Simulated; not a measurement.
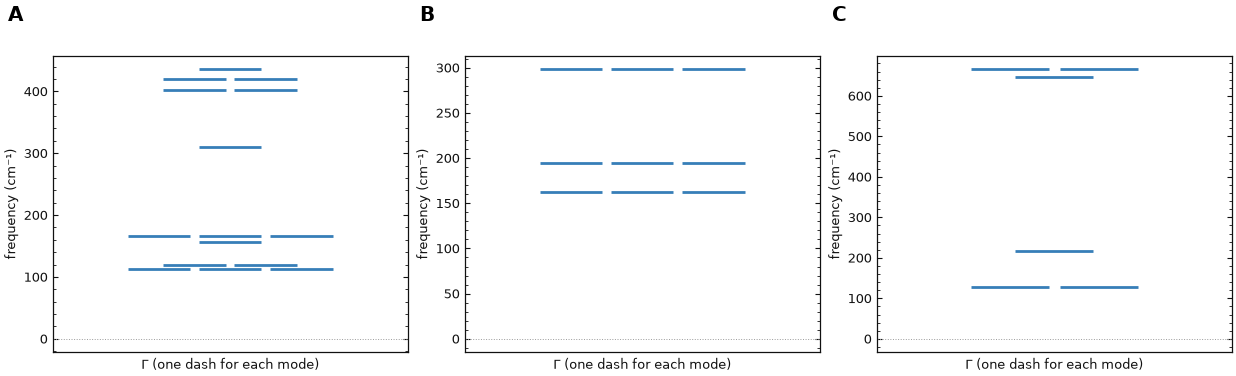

Each panel shows the zone-centre optical phonon frequencies (the three acoustic modes are left out) for one of these solids: AlCu₃, Fm-3m (No. 225), 12.0 Å³/atom; Ta₂C, P-3m1 (No. 164), 13.6 Å³/atom; Ta₂Si, I4/mcm (No. 140), 15.8 Å³/atom.

How it was computed, with an electronic-structure code: harmonic phonon frequencies at the zone centre with atoms at rest in the given cell, without the long-range term of polar modes, the three translations left out, imaginary frequencies are negative; plane waves with PAW datasets, Γ-centred k mesh. Level: PBEsol, no spin polarisation.

Which panel belongs to which solid?

A is Ta₂Si (modes from 112.3 to 435.7 cm⁻¹); B is AlCu₃ (modes from 162.2 to 298.3 cm⁻¹); C is Ta₂C (modes from 129.1 to 665.7 cm⁻¹).

For AlCu₃, limits of the calculation: metal sensitive to the k mesh.

For Ta₂C, limits of the calculation: metal sensitive to the k mesh.

For Ta₂Si, limits of the calculation: metal sensitive to the k mesh.

Timing: 3 timed runs behind this (PBEsol phonon) took 61 s to 18 min of wall time each, on 1 to 2 threads of various AMD EPYC and Intel Xeon processors. The hosts were shared with other jobs. The program was a development build.
